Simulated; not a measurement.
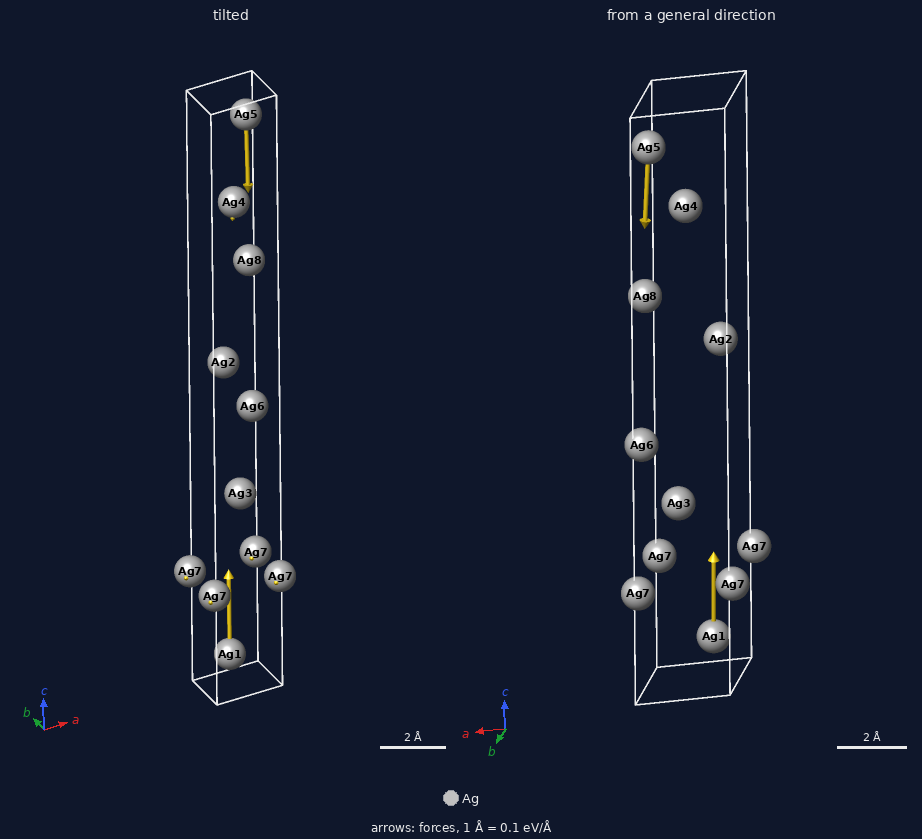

Drawn in the spheres-only manner and seen slightly off an axis and from a general direction. Atoms at the boundary of the simulation cell (the box) are drawn once for each face, edge or corner they touch. The arrows are the computed forces on the atoms.

System: Ag. Electronic-structure method: DFT r2SCAN, scalar-relativistic, plane waves, PAW. Parameters: a plane-wave cutoff of 500 eV, k-point mesh 18×18×3, Gaussian smearing of 0.15 eV, no spin polarisation.

**Do the forces show a relaxed structure?**

No. The atoms still feel forces of up to about 0.23 eV/Å, far above a usual threshold of 0.01 to 0.03 eV/Å.

Its origin is a structure as deposited in the Crystallography Open Database. The cell was then strained or its atoms displaced on purpose. It went into a calculation with the program.

Timing: the r2SCAN single point behind this (8 atoms in its input) took 1.9 min of wall time on 2 threads of AMD EPYC 9R45 (Zen 5), with a peak memory of 2.8 GiB. The host was shared with other jobs. The program was a development build.
